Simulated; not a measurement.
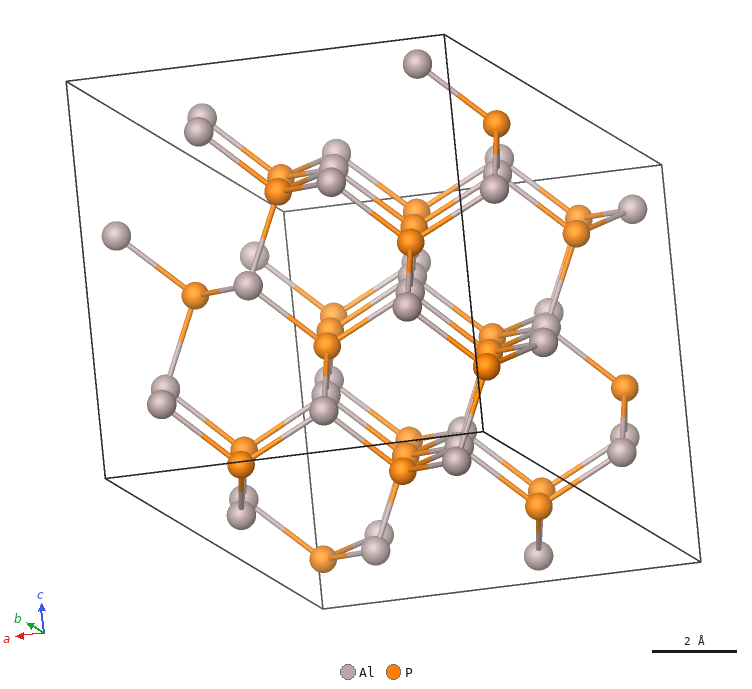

A ball-and-stick picture of a crystal structure, seen from a general direction. The simulation cell is drawn as a box. Cell: a = 10.058 Å, b = 10.058 Å, c = 10.058 Å, α = 84.05°, β = 84.05°, γ = 84.05°.

Characterise what is shown.

The material is Al$_{23}$P$_{24}$. The structure has R3 (No. 146) symmetry and a rhombohedral (trigonal R) lattice. There are 47 atoms in the cell: 23 Al, 24 P. The coordination shell of Al holds four P in a tetrahedral arrangement at about 2.4 Å. By contacts within bonding range, the coordination numbers are P 3 to 4 (mean 3.8). The bonds build a three-dimensional framework.

The model was built from a structure listed in the Materials Project, repeated into a supercell with a point defect put in. The atoms were relaxed in a fixed cell with DFT PBE, scalar-relativistic, plane waves, PAW.

Cost: the PBE relaxation behind this (47 atoms in its input) took 1.9 min of wall time on 4 threads of Arm Neoverse V1, with a peak memory of 2.8 GiB. The host was shared with other jobs. The program was a development build.
